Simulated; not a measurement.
# Calculations on BaZrO3 and related structures

**1. Relaxation**

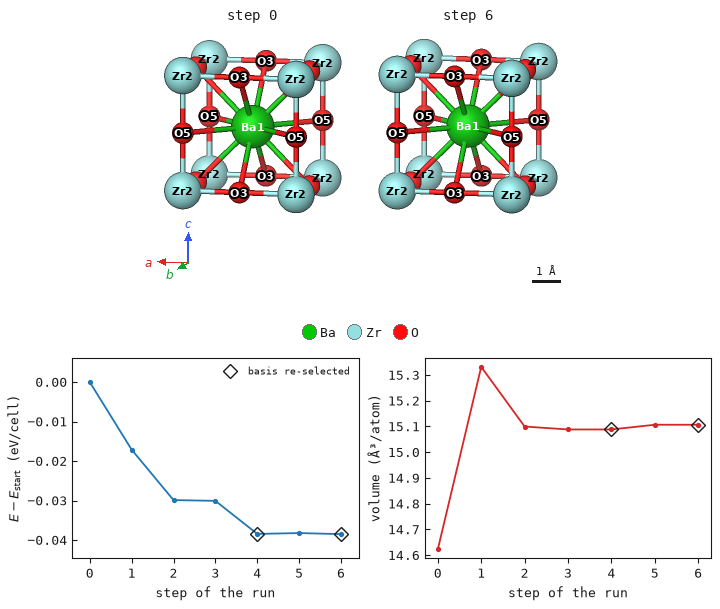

First and last geometry of a relaxation of solid BaZrO3 (set up in Pm-3m), with the history of the run. A ball-and-stick model of the cell of the calculation, seen from a free direction.

All numbers below come from an electronic-structure code, DFT PBE, scalar-relativistic, plane waves, PAW. (plane-wave cutoff 420 eV; k-point mesh 6 × 6 × 6; occupations gaussian; smearing width 0.02 eV; no spin polarisation; cell and atoms relaxed; force threshold 0.005 eV/Å; at most 80 steps)

Did the run converge, and what did it change?

It converged. Over 4 accepted moves (6 points after the start) the energy falls by 38.5 meV per cell of the calculation. All forces vanish by symmetry, so only the cell relaxes. Pressure: 5.25 GPa at the start and 0.01 GPa at the end. The SCF was repeated twice at an unchanged geometry on a basis and grid sized afresh for the cell, which shifted the energy by 8.4 meV per cell of the calculation at most. No atom moves by more than 0.005 Å relative to the cell. The drawn cell changes as follows: a = b = c 4.181 → 4.227 Å (+1.1 %); the volume changes by +3.3 %. Among the contacts that change: Ba–O 2.957 → 2.989 Å, O–Zr 2.091 → 2.114 Å. The space group stays Pm-3m (No. 221).

**2. Relaxation**

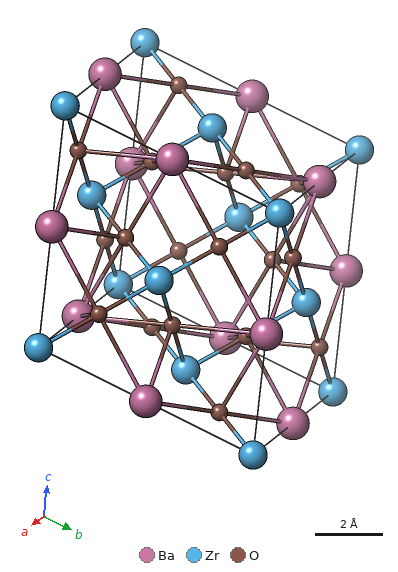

A defect cell of composition Ba3Zr4O12 (cell charge −2), before the relaxation. Style: ball-and-stick. Shown: the cell of the calculation, slightly off an axis.

Case: Ba vacancy, atoms relaxed.

All numbers below come from DFT PBE, scalar-relativistic, plane waves, PAW.

The input:
```yaml
crystal:
  lattice:
    - [-4.2271431831, 4.2271431831, 4.2271431831]
    - [4.2271431831, -4.2271431831, 4.2271431831]
    - [4.2271431831, 4.2271431831, -4.2271431831]
  atoms:
    - { symbol: Ba, position: [0.0, 0.0, 0.5] }
    - { symbol: Ba, position: [0.0, 0.5, 0.0] }
    - { symbol: Ba, position: [0.5, 0.0, 0.0] }
    - { symbol: Zr, position: [0.0, 0.0, 0.0] }
    - { symbol: Zr, position: [0.5, 0.5, 0.0] }
    - { symbol: Zr, position: [0.5, 0.0, 0.5] }
    - { symbol: Zr, position: [0.0, 0.5, 0.5] }
    - { symbol: O, position: [0.0, 0.75, 0.75] }
    - { symbol: O, position: [0.5, 0.25, 0.75] }
    - { symbol: O, position: [0.5, 0.75, 0.25] }
    - { symbol: O, position: [0.0, 0.25, 0.25] }
    - { symbol: O, position: [0.75, 0.5, 0.25] }
    - { symbol: O, position: [0.25, 0.0, 0.25] }
    - { symbol: O, position: [0.25, 0.5, 0.75] }
    - { symbol: O, position: [0.75, 0.0, 0.75] }
    - { symbol: O, position: [0.25, 0.25, 0.0] }
    - { symbol: O, position: [0.75, 0.75, 0.0] }
    - { symbol: O, position: [0.75, 0.25, 0.5] }
    - { symbol: O, position: [0.25, 0.75, 0.5] }
total_charge: -2
basis:
  ecutwfc: 420
kpoints:
  mp_grid: { grid: [4, 4, 4] }
hamiltonian:
  xc: pbe
scf:
  occupations: { method: gaussian, width: 0.05 }
output:
  forces: true
  stress: true
  eigenvalues: true
  write_density: true
  write_potential: true
  elf: true
  volumetric_format: npy
relax:
  adjacent_minimum: "off"
  f_tol: 0.02
  max_steps: 50
```

Command:
```bash
dft run input.yaml --threads 4 --pin off --max-ram 9216MiB --backend cpu --events-out ev --progress --plain --runs-dir out
```

What does the optimiser find from here?

Answer. Over 1 accepted move (2 points after the start) the energy falls by 0.432 eV per cell of the calculation. The largest force component goes from 0.55 to 0.0028 eV/Å. The line search rejected the trial step at point 1 of the run, counted from 0. The largest moves, 0.091 Å, are those of 12 atoms (O8, O9, O10, O11 and others). O10 goes along [0 1 −1]. Zr and Ba stay in place. The lattice vectors keep their values. Some distances before and after: Ba1–O16 2.989 → 2.898 Å. Bond angles that change, for instance: Zr4–O8–Zr7 180.0° → 175.1°, Ba1–O8–Ba2 180.0° → 176.5°, O9–Zr5–O14 90.0° → 93.4°.

History of the run:

```json
{"step": "0", "E − E(0), meV/atom": "0.00", "largest force component, eV/Å": "0.5527", "note": ""}
{"step": "1", "E − E(0), meV/atom": "6.12", "largest force component, eV/Å": "0.6417", "note": "rejected"}
{"step": "2", "E − E(0), meV/atom": "-22.74", "largest force component, eV/Å": "0.0028", "note": ""}
```

After the run, drawn alike:

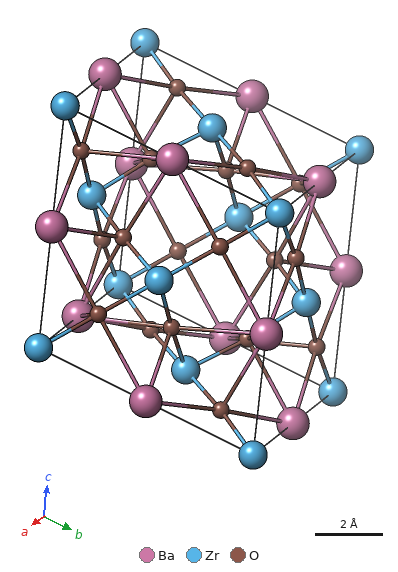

Limits of the set-up: the periodic images lie only 7.3 Å apart, so the values are limited by the cell's size; the cell is charged, on a uniform background, and energies carry no finite-size correction.

**3. Path**

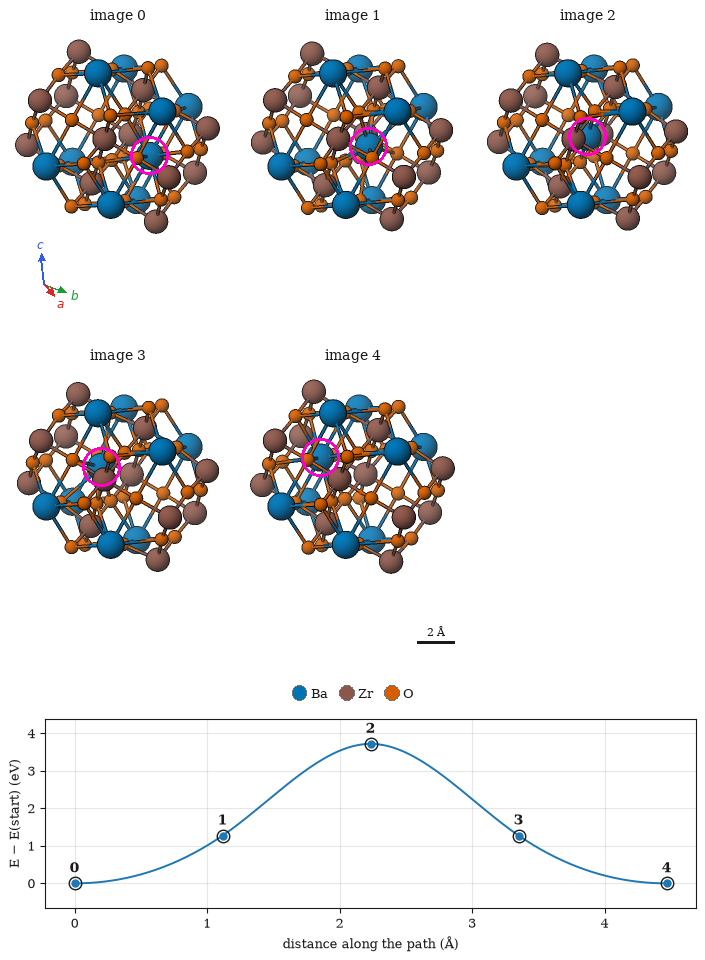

NEB run on a defect cell of composition Ba3Zr4O12 (cell charge −2) with a Ba vacancy (19 atoms in the cell). Images are numbered from 0 (start) to 4 (end). Style: ball-and-stick. Shown: the atoms within 5.1 Å of the middle of the path, slightly off an axis. The moving atom is ringed, with any periodic copies. Bonds to atoms that aren't drawn are left out.

Computed with an electronic-structure code, DFT PBE, scalar-relativistic, plane waves, PAW. Settings: plane-wave cutoff 420 eV; k-point mesh 4 × 4 × 4; Gaussian smearing 0.05 eV; 3 movable images; climbing image from the first iteration; force threshold 0.05 eV/Å; iteration limit 60.

**Read off the barrier and say what moves.**

The two ends have the same energy, and the highest point, image 2, lies 3.72 eV above the start. It is a vacancy jump: a nearby atom moves into the empty site and leaves its own site empty. A Ba atom travels furthest, 4.23 Å from end to end, along [−1 −1 0], on a straight line. At the highest image its nearest neighbour (O) is 2.43 Å away, against 2.90 Å at the start, and the surrounding atoms stand up to 0.25 Å off the mean of their end positions. The band is converged.

Limits of the set-up: the periodic images lie only 7.3 Å apart, so the values are limited by the cell's size; the cell is charged, on a uniform background, and energies carry no finite-size correction.

Wall time of the runs: PBE cell relaxation (5 atoms), 3.6 s; PBE relaxation (19 atoms), 12 s; PBE path search (19 atoms), 8.1 min. They ran on 4 threads of AMD EPYC 9R14 (Zen 4). This isn't a like-for-like benchmark. The hosts were shared, and the program was a development build.
